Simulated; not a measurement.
A series of calculations on SnSe

**1. Relaxation**

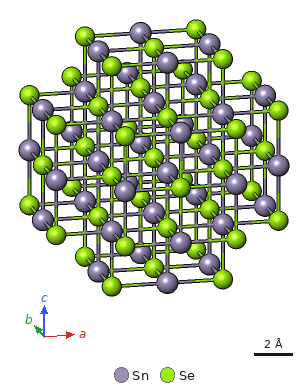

Solid SnSe (set up in Fm-3m), before the relaxation. A ball-and-stick model of the conventional cell (4 times the calculation's cell), seen slightly off an axis. Lengths and directions refer to the drawn axes.

All numbers below come from an electronic-structure code, DFT PBEsol, scalar-relativistic, plane waves, PAW.

Input file:
```yaml
crystal:
  lattice:
    - [0.0, 3.01, 3.01]
    - [3.01, 0.0, 3.01]
    - [3.01, 3.01, 0.0]
  atoms:
    - { symbol: Sn, position: [0.0, 0.0, 0.0] }
    - { symbol: Se, position: [0.5, 0.5, 0.5] }
basis:
  ecutwfc: 420
kpoints:
  mp_grid: { grid: [8, 8, 8] }
hamiltonian:
  xc: pbesol
scf:
  occupations: { method: gaussian, width: 0.02 }
output:
  forces: true
  stress: true
  eigenvalues: true
relax:
  adjacent_minimum: "off"
  f_tol: 0.005
  max_steps: 80
  cell: { stress_tol: 0.05 }
```

Question: Where does the relaxation end?

Answer: No atom moves by more than 0.005 Å relative to the cell. The drawn cell changes as follows: a = b = c 6.020 → 5.946 Å (−1.2 %); the volume changes by −3.7 %. Near-neighbour distances that change, for instance: Sn1–Se2 3.010 → 2.973 Å. The space group stays Fm-3m (No. 225). The energy falls by 6.3 meV per atom in 3 accepted moves (4 points after the start). All forces vanish by symmetry, so only the cell relaxes. The pressure goes from −1.94 to 0.00 GPa. At 1 point the geometry stayed and the basis and grid were re-selected for the new cell (energy shift of 0.2 meV per atom at most each time). The run took of the order of 10 core-seconds on a shared host.

Step by step:

| step | E − E(0), meV/atom | pressure, GPa | volume, Å³/atom | note |
| --- | --- | --- | --- | --- |
| 0 | 0.00 | -1.94 | 27.271 |  |
| 1 | -5.13 | 0.99 | 25.826 |  |
| 2 | -6.40 | -0.06 | 26.299 |  |
| 3 | -6.41 | 0.00 | 26.271 |  |
| 4 | -6.26 | 0.00 | 26.271 | same geometry, new basis |

After the run, drawn alike:

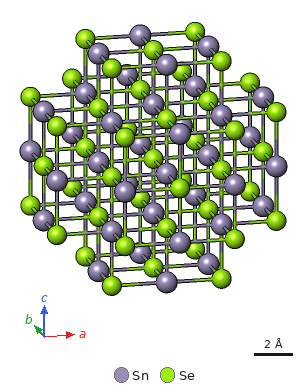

**2. A change**

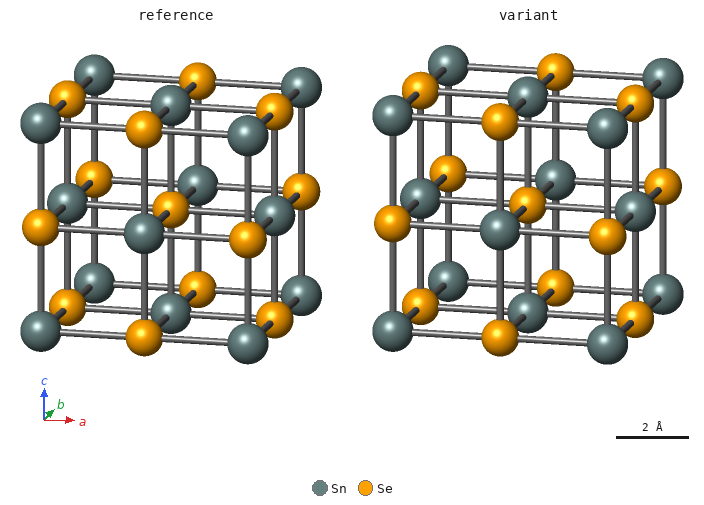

Left: a symmetric starting cell of SnSe. Right: the same structure after one change, at the same scale. A ball-and-stick model of the conventional cell (4 times the calculation's cell), seen slightly off an axis. Lengths and directions refer to the drawn axes.

Computed with DFT PBE, scalar-relativistic, plane waves, PAW. Set-up: plane-wave cutoff 420 eV; k-point mesh 10 × 10 × 10; occupations gaussian; smearing width 0.05 eV; no spin polarisation.

What was changed?

All lengths are scaled by +3.7 % (volume +11.5 %), the atoms keeping their fractional coordinates. No relaxation follows. The starting cell wasn't computed here and needn't be at equilibrium, so pressure and forces aren't due to the change alone.

What does the change do?

The pressure is −3.6 GPa (not all of it need come from the change, since the unchanged cell can be under pressure at this level too). All forces vanish by symmetry. Near-neighbour distances before and after: Se–Sn 3.010 → 3.122 Å. The space group stays Fm-3m (No. 225).

**3. A change**

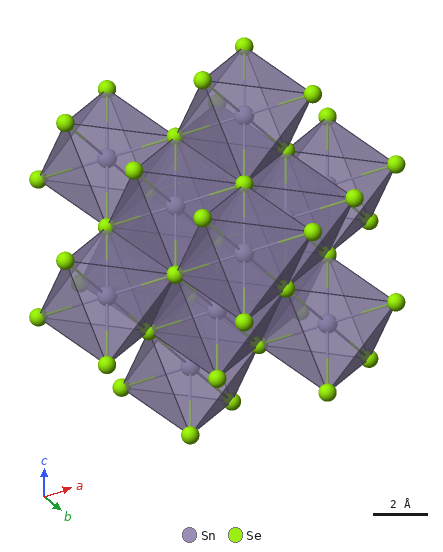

The starting point is a symmetric starting cell of SnSe. The picture is a polyhedral view of the conventional cell (4 times the calculation's cell), seen from a free direction. Lengths and directions refer to the drawn axes.

The calculation used DFT PBEsol, scalar-relativistic, plane waves, PAW. Settings: plane-wave cutoff 420 eV; k-point mesh 10 × 10 × 10; occupations gaussian; smearing width 0.05 eV; no spin polarisation.

Change: All lengths are scaled by +3.8 % (volume +12.0 %), the atoms keeping their fractional coordinates. No relaxation follows. The starting cell wasn't computed here and needn't be at equilibrium, so pressure and forces aren't due to the change alone.

### What does the calculation give for the changed structure?

The pressure is −6.0 GPa (not all of it need come from the change, since the unchanged cell can be under pressure at this level too). All forces vanish by symmetry. Near-neighbour distances before and after: Se–Sn 3.010 → 3.125 Å. The space group stays Fm-3m (No. 225).

Drawn alike, the variant:

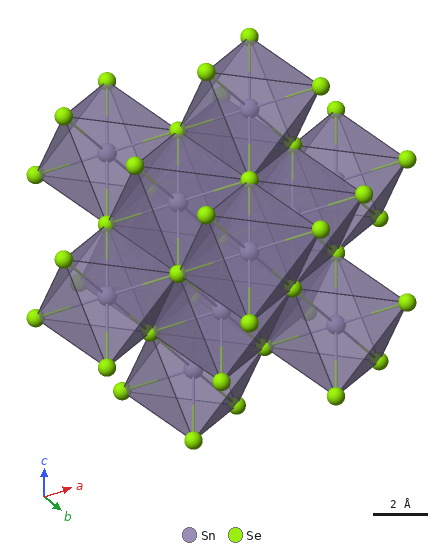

**4. Scan**

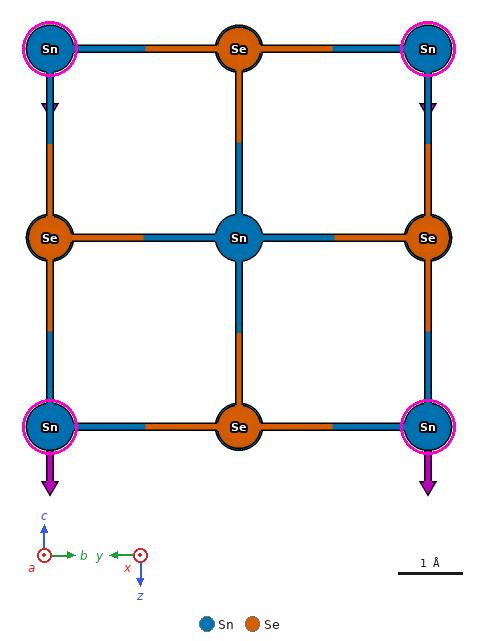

A scan of crystalline SnSe (Fm-3m): Se5 (one in each cell of 8 atoms) is moved along Cartesian [0 0 1], all else fixed. The picture shows the reference cell. The purple arrows give the direction of positive displacement. The ringed atoms are those of the scanned coordinate. Style: ball-and-stick. Shown: the cell of the calculation, along the a axis.

Computed with an electronic-structure code, DFT PBEsol, scalar-relativistic, plane waves, PAW. Set-up: plane-wave cutoff 420 eV; k-point mesh 6 × 6 × 6; occupations gaussian; smearing width 0.05 eV; no spin polarisation. Energies (free energies at the smearing named) are counted from the relaxed crystal.

Input
```yaml
crystal:
  lattice:
    - [5.9455093302, 0.0, 0.0]
    - [0.0, -5.9455093302, 0.0]
    - [0.0, 0.0, -5.9455093302]
  atoms:
    - { symbol: Sn, position: [0.0, 0.0, 0.0] }
    - { symbol: Sn, position: [0.5, 0.5, 0.0] }
    - { symbol: Sn, position: [0.5, 0.0, 0.5] }
    - { symbol: Sn, position: [0.0, 0.5, 0.5] }
    - { symbol: Se, position: [0.5, 0.0, 0.0] }
    - { symbol: Se, position: [0.0, 0.5, 0.0] }
    - { symbol: Se, position: [0.0, 0.0, 0.5] }
    - { symbol: Se, position: [0.5, 0.5, 0.5] }
basis:
  ecutwfc: 420
kpoints:
  mp_grid: { grid: [6, 6, 6] }
hamiltonian:
  xc: pbesol
scf:
  occupations: { method: gaussian, width: 0.05 }
output:
  forces: true
  stress: true
  eigenvalues: true
```

Q: What energies does the calculation give (the displacement: −0.10, −0.08, −0.06, −0.04, −0.02, 0.00, 0.02, 0.04, 0.05, 0.06, 0.07, 0.08, 0.09, 0.10 Å)?

A:
| displacement (Å) | energy change (meV/cell) |
| --- | --- |
| −0.10 | 6.06 |
| −0.08 | 3.78 |
| −0.06 | 2.08 |
| −0.04 | 0.91 |
| −0.02 | 0.23 |
| 0.00 | 0.00 |
| 0.02 | 0.23 |
| 0.04 | 0.91 |
| 0.05 | 1.43 |
| 0.06 | 2.08 |
| 0.07 | 2.86 |
| 0.08 | 3.78 |
| 0.09 | 4.85 |
| 0.10 | 6.06 |

Points that are alike by symmetry were computed once.

The lowest computed point lies at the displacement 0.00 Å (0.00 meV/cell). At the ends of the scan the energy is 6.06 meV/cell (−0.10 Å) and 6.06 meV/cell (0.10 Å). The curvature at zero is about 1.1 eV/Å². The well is symmetric. At the highest point the shortest interatomic distance is 2.87 Å, against 2.97 Å in the reference. The distortion takes the space group from Fm-3m to P4mm.

As a plot (hollow markers are points alike by symmetry):

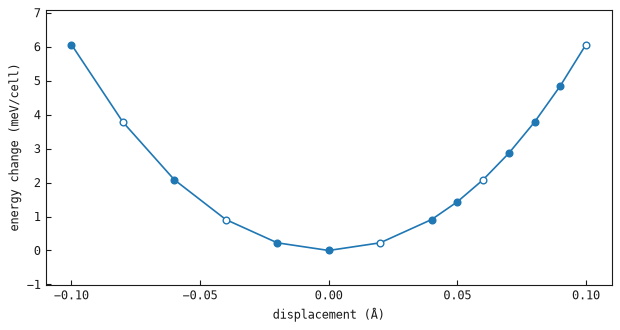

**5. Scan**

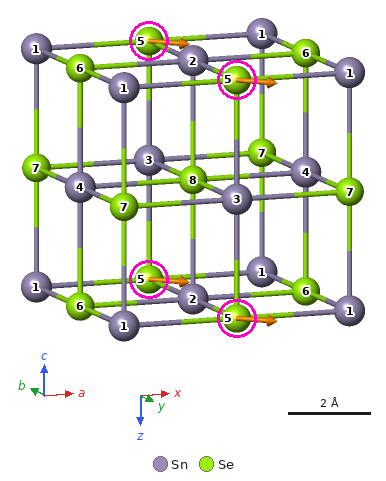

Crystalline SnSe (Fm-3m): Se5 (one in each cell of 8 atoms) is moved along Cartesian [1 1 0], all else fixed. The picture shows the reference cell. The orange arrows give the direction of positive displacement. The ringed atoms are those of the scanned coordinate. A ball-and-stick model of the cell of the calculation, seen slightly off an axis.

These are results of DFT PBEsol, scalar-relativistic, plane waves, PAW, not measurements. Settings: plane-wave cutoff 420 eV; k-point mesh 6 × 6 × 6; occupations gaussian; smearing width 0.05 eV; no spin polarisation. Energies (free energies at the smearing named) are counted from the relaxed crystal.

```
Sn Se
1.0
     5.94551    0.00000    0.00000
     0.00000   -5.94551    0.00000
     0.00000    0.00000   -5.94551
Sn Se
4 4
Direct
  0.00000 0.00000 0.00000
  0.50000 0.50000 0.00000
  0.50000 0.00000 0.50000
  0.00000 0.50000 0.50000
  0.50000 0.00000 0.00000
  0.00000 0.50000 0.00000
  0.00000 0.00000 0.50000
  0.50000 0.50000 0.50000
```

Q: Give the energy at each point (the displacement: −0.450, −0.300, −0.150, 0.000, 0.150, 0.300, 0.375, 0.450 Å).

A:
```
displacement (Å)  E − E(ref) (meV/cell)
          −0.450                  194.4
          −0.300                   69.6
          −0.150                   14.1
           0.000                    0.0
           0.150                   14.1
           0.300                   69.6
           0.375                  121.4
           0.450                  194.4
```

Points that are alike by symmetry were computed once.

The lowest computed point lies at the displacement 0.00 Å (0.0 meV/cell). The well is symmetric. At the highest point the shortest interatomic distance is 2.67 Å, against 2.97 Å in the reference. The distortion takes the space group from Fm-3m to Amm2.

The computed profile (hollow markers are points alike by symmetry):

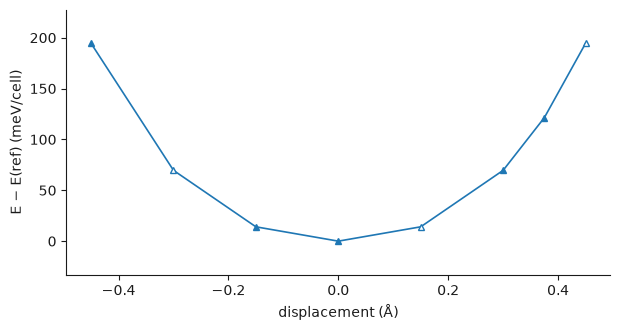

Hardware used for the timed run behind this: one thread of Intel Xeon 6975P-C (Granite Rapids). The machine was shared, and the program was a development build.
